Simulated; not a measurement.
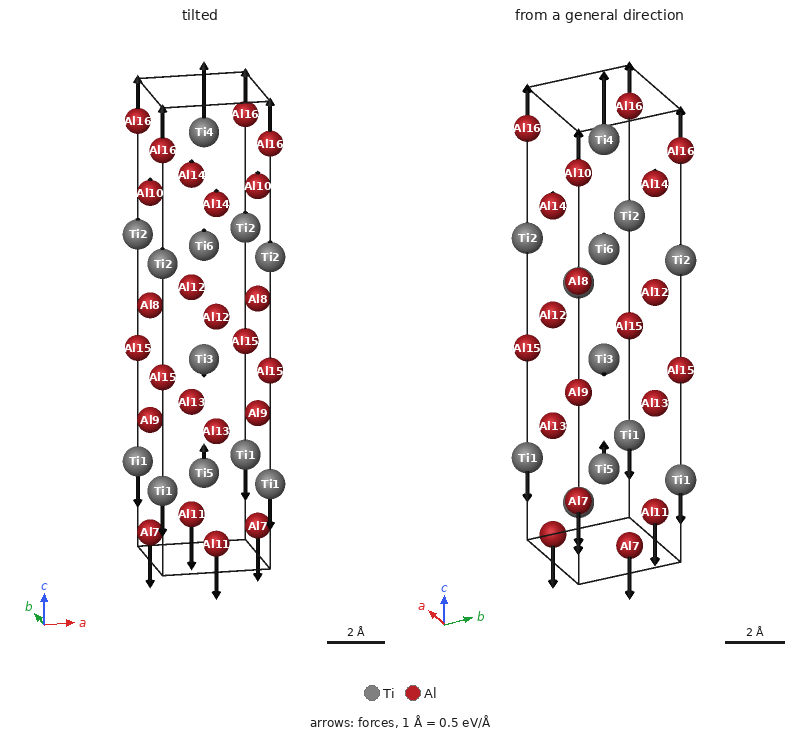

Structure drawing (spheres-only), viewed slightly off an axis and from a general direction. Thin lines show the simulation cell, with boundary atoms drawn in all their periodic places. The arrows are the computed forces on the atoms.

System: Ti$_{3}$Al$_{5}$. Computed with an electronic-structure code, DFT PBEsol, scalar-relativistic, plane waves, PAW. Settings: a kinetic-energy cutoff of 420 eV, k-points on a 10×10×3 grid, Gaussian smearing of 0.15 eV, no spin polarisation.

Could this be the end point of a relaxation?

No. The atoms still feel forces of up to about 1 eV/Å, far above a usual threshold of 0.01 to 0.03 eV/Å.

Identify the atom with the maximum force.

Ti4, about 1 eV/Å.

Its origin is a structure listed in the Materials Project. The crystal was then opened or pressed together across a cut. A calculation with the program used it as input.

Cost: the PBEsol single point behind this (16 atoms in its input) took 25 s of wall time on 2 threads of Arm Neoverse V2, with a peak memory of 0.82 GiB. The host was shared with other jobs. The program was a development build.
